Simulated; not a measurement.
SiO$_{2}$

The calculation's input:

```
crystal:
  lattice:
    - [-5.104896057, 0.0, 0.0]
    - [-2.5524480285, -4.420969669, 0.0]
    - [0.0, 0.0, 13.1693718512]
  atoms:
    - { symbol: Si, position: [0.5, 0.0, 0.7421159096] }
    - { symbol: Si, position: [0.5, 0.0, 0.3180496755] }
    - { symbol: Si, position: [0.0, 0.5, 0.0353388528] }
    - { symbol: Si, position: [0.0, 0.5, 0.4594050869] }
    - { symbol: Si, position: [0.5, 0.5, 0.1766942642] }
    - { symbol: Si, position: [0.5, 0.5, 0.6007604982] }
    - { symbol: O, position: [0.7920366759, 0.7920366759, 0.8127936152] }
    - { symbol: O, position: [0.7920366759, 0.7920366759, 0.3887273812] }
    - { symbol: O, position: [0.2079633241, 0.5840733517, 0.1060165585] }
    - { symbol: O, position: [0.2079633241, 0.5840733517, 0.5300827925] }
    - { symbol: O, position: [0.4159266483, 0.7920366759, 0.2473719699] }
    - { symbol: O, position: [0.4159266483, 0.7920366759, 0.6714382039] }
    - { symbol: O, position: [0.2079633241, 0.2079633241, 0.8127936152] }
    - { symbol: O, position: [0.2079633241, 0.2079633241, 0.3887273812] }
    - { symbol: O, position: [0.7920366759, 0.4159266483, 0.1060165585] }
    - { symbol: O, position: [0.7920366759, 0.4159266483, 0.5300827925] }
    - { symbol: O, position: [0.5840733517, 0.2079633241, 0.2473719699] }
    - { symbol: O, position: [0.5840733517, 0.2079633241, 0.6714382039] }
basis:
  ecutwfc: 420
kpoints:
  mp_grid: { grid: [5, 5, 2] }
hamiltonian:
  xc: pbe
scf:
  occupations: { method: gaussian, width: 0.05 }
output:
  forces: true
  stress: true
  eigenvalues: true
  write_density: true
  write_potential: true
  elf: true
  volumetric_format: npy
```

Launched as:

```sh
dft run input.yaml --threads 2 --pin off --max-ram 5120MiB --backend cpu --events-out ev --progress --plain --runs-dir out
```

Below, planes, directions and counts refer to the conventional cell (a = 5.10 Å, b = 13.17 Å, c = 5.10 Å, α = 90.00°, β = 120.00°, γ = 90.00°).

Space group P2; not relaxed (largest force 1.8 eV/Å).

Level of theory: DFT PBE, scalar-relativistic, plane waves, PAW.

**Predict the valence pseudo-density and electron localisation function between the atoms.**

Si–O (1.62 Å): ρ is about 1.2 e/Å³ halfway; the ELF peaks at about 0.85 between the atoms, as expected for a polar covalent bond.

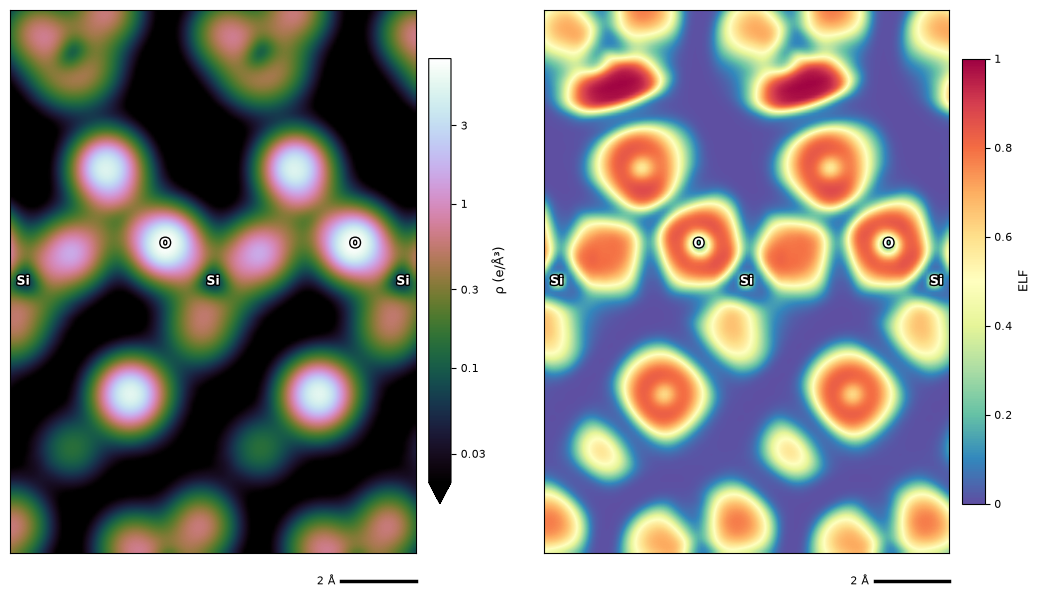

Computed valence pseudo-density and electron localisation function on the (110) plane of the conventional cell, in this order. Atoms just off the plane (Si, 0.3 Å away and O, 0.3 Å away) can leave unmarked features too.

Cost: the PBE single point behind this (18 atoms in its input) took 33 s of wall time on 2 threads of Arm Neoverse V2, with a peak memory of 0.72 GiB. The host was shared, so the time is rough. The program was a development build.
